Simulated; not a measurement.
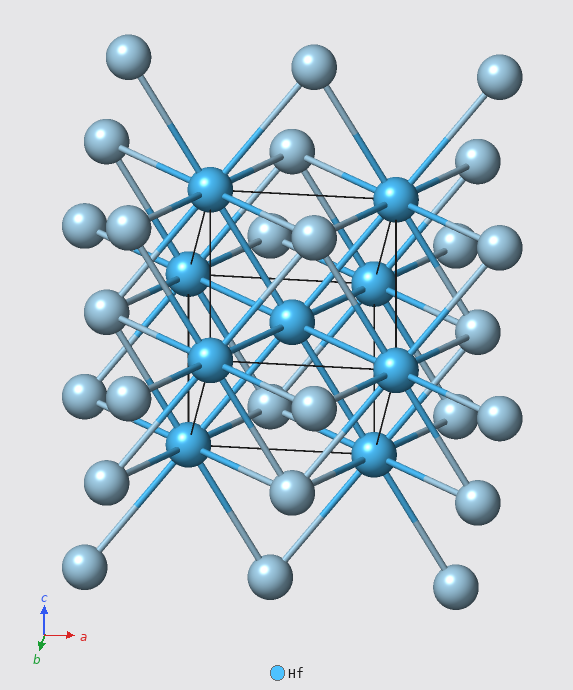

This ball-and-stick model is shown from a general direction. The conventional unit cell is outlined; an atom on or near a face, edge or corner is repeated at each equivalent position. Atoms outside the box are added where they are bonded to one inside, in fainter colours.

The box has a = 3.610 Å, b = 3.610 Å, c = 3.700 Å, α = 90.00°, β = 90.00°, γ = 90.00°.

How many atoms belong to the cell?

Answer. 2 (hafnium), counting shared atoms by their share.

What is the Hermann-Mauguin symbol of the space group?

Answer. I4/mmm (No. 139), with Hf on 2a.

Describe the connectivity.

Answer. The bonds build a three-dimensional framework.

The cell started as a structure as deposited in the Crystallography Open Database. The cell was then strained or its atoms displaced on purpose. The program was used for an electronic-structure calculation on it.

At this level of theory the run's own cell isn't at rest (stretched, at -7 GPa), so its distances can differ from those at equilibrium, the more so the softer the solid.

Timing: the r2SCAN single point behind this took 33 s on one thread of Arm Neoverse V1, with a peak memory of 0.52 GiB. The command was `dft run input.yaml --threads 1 --pin off --max-ram 2560MiB --backend cpu --events-out ev --progress --plain --runs-dir out`. The host was shared, and the program was a development build.
